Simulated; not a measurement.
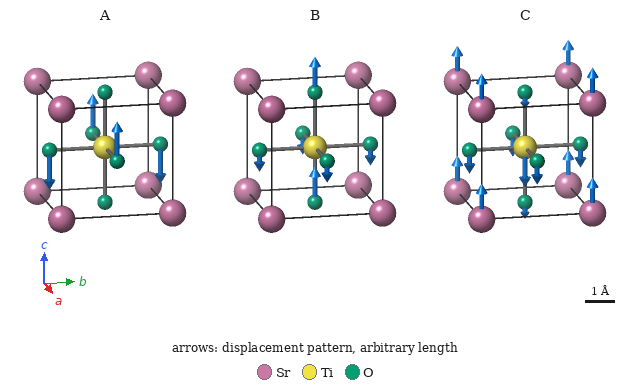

Three optical modes of crystalline SrTiO3 at the zone centre, in no order (one member of each degenerate set). Displacements are drawn as blue arrows; their common scale and sign are arbitrary. Style: ball-and-stick. Shown: the cell of the calculation, slightly off an axis. Only the shorter bonds are drawn.

Method: DFT PBE, scalar-relativistic, plane waves, PAW. Set-up: plane-wave cutoff 420 eV; k-point mesh 8 × 8 × 8; occupations fixed; no spin polarisation.

Frequencies are those without the non-analytic (LO–TO) term.

### Order them from the lowest to the highest frequency (imaginary ones first).

C (144 cm⁻¹), A (233 cm⁻¹), B (509 cm⁻¹). C, T₁u: All motion is along c; the kinetic energy is shared as Sr 49 %, Ti 40 %, O 11 %. A, T₂u: The Sr and Ti atoms stay at rest; all motion is along c; atoms of one kind move against one another, with no net shift of their sublattice. B, T₁u: The Sr atoms hardly move; all motion is along c; it stretches short O–Ti bonds (1.97 Å); the kinetic energy is shared as O 99 %, Ti 1 %. Not drawn: 1 imaginary level (140i cm⁻¹), so the structure is unstable.

Cost: the PBE phonon run behind this took 9.7 min (wall time) on one thread of Intel Xeon at 2.7 GHz, with a peak memory of 1.3 GiB. Command: `dft run input.yaml --threads 1 --pin off --max-ram 2560MiB --backend cpu --events-out ev --progress --plain --runs-dir out`. The host was shared with other jobs. The program was a development build.
